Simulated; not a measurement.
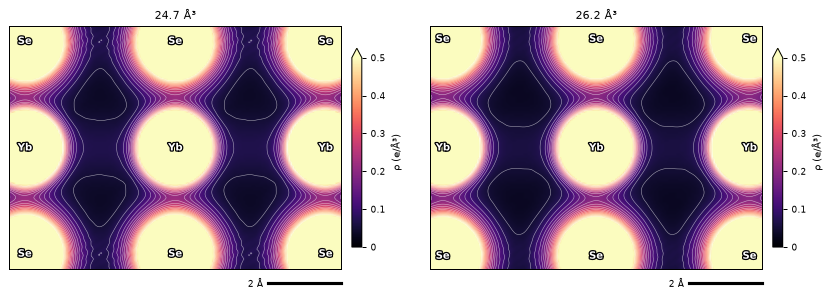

YbSe. The valence charge density (pseudo) of cells scaled evenly to different volumes (given per atom above each panel), on the (11̄0) plane of each (indices in the axes of the cell below), at one length scale and on one colour scale.

No Hubbard U on the f states and no spin–orbit coupling; the program warned that a starting moment wasn't kept; spin-polarised, but the moments vanished.

All numbers below come from Kohn-Sham DFT of a periodic cell, PBE, built-in PAW.

The largest cell:

```yaml
crystal:
  lattice:
    - [0.00000, 2.97210, 2.97210]
    - [2.97210, 0.00000, 2.97210]
    - [2.97210, 2.97210, 0.00000]
  atoms:
    - { symbol: Yb, position: [0.00000, 0.00000, 0.00000] }
    - { symbol: Se, position: [0.50000, 0.50000, 0.50000] }
```

| volume (Å³/atom) | Yb–Se contact in the plane (Å) | ρ at its midpoint (e/Å³) | pressure (GPa) | 
| --- | --- | --- | --- |
| 24.74 | 2.914 | 0.226 | 0.8 | 
| 25.75 | 2.953 | ? | ? | 
| 26.25 | 2.972 | 0.206 | −2.0 | 

Question: What values belong in the row with question marks?

Answer: Over the known rows ln ρ falls by 1.60 per Å of Yb–Se distance (the line through the two), which gives 0.212 e/Å³ at 2.953 Å; the calculation gives 0.212 e/Å³. For the pressure, a straight line in volume between the neighbouring rows gives −1.1 GPa; the calculation gives −1.2.

Cost: 3 timed runs behind this (PBE single point; inputs of 2 atoms) needed 3.8 to 4.1 s of wall time each, on 2 threads of Arm Neoverse V2. Launch command: `dft run input.yaml --threads 2 --pin off --max-ram 5120MiB --backend cpu --events-out ev --progress --plain --runs-dir out`. The hosts were shared, and the program was a development build.
